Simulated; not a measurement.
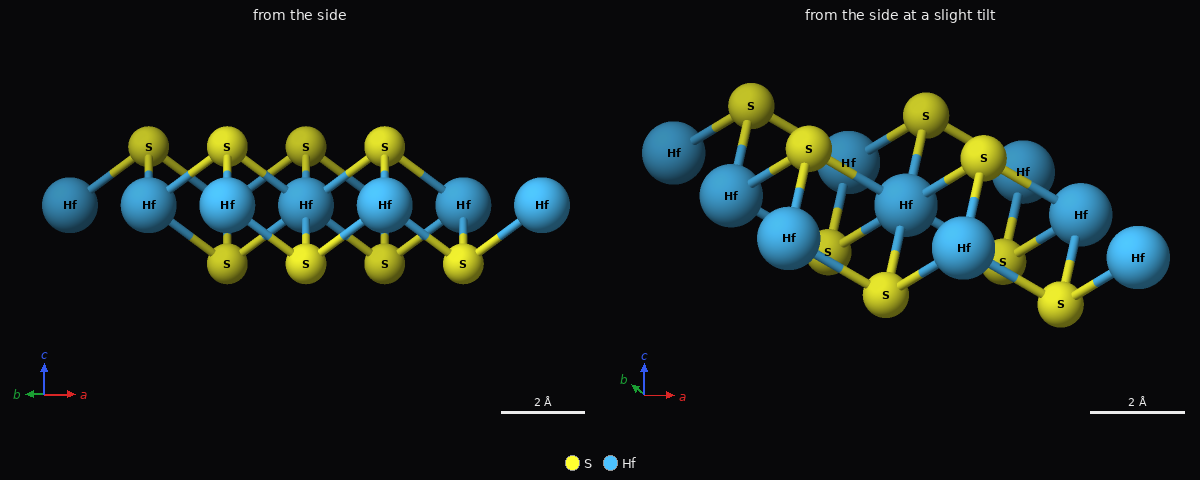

A ball-and-stick picture of a periodic sheet, seen from the side and from the side at a slight tilt. The surface normal points up in side views; the vacuum is left out. 2×2 cells are drawn in the plane, with atoms at the edges repeated.

The cell holds 1 Hf, 2 S.

**What do the upper and lower surfaces expose?**

The top face ends in S, the bottom face in S. The two faces are alike.

**Give the thickness from the bottom atom to the top atom.**

About 2.8 Å from the lowest to the highest atom.

**Go down through the slab and list the planes.**

Three planes: S / Hf / S.

**What does the bonding look like?**

The coordination shell of S holds three Hf in a trigonal pyramidal arrangement at about 2.5 Å. Each Hf atom is coordinated by six S in an octahedral arrangement at about 2.5 Å. Some metal-metal contacts may not be counted. The contacts within bonding distance build HfS2 layers parallel to the surface.

The initial geometry was a structure based on an entry of the Materials Project, from which a slab or single sheet was cut. The cell was then strained or its atoms displaced on purpose. The atoms were relaxed in a fixed cell with DFT PBE+D3(BJ), scalar-relativistic, plane waves, PAW.

Cost: a run of the PBE+D3(BJ) relaxation behind this (3 atoms in its input) needed 4.6 min (wall time) on one thread of Intel Xeon at 2.5 GHz (Skylake/Cascade Lake), with a peak memory of 0.71 GiB. Command: `dft run input.yaml --threads 1 --pin off --max-ram 2560MiB --backend cpu --events-out ev --progress --plain --runs-dir out`. The host was shared, and the program was a development build.
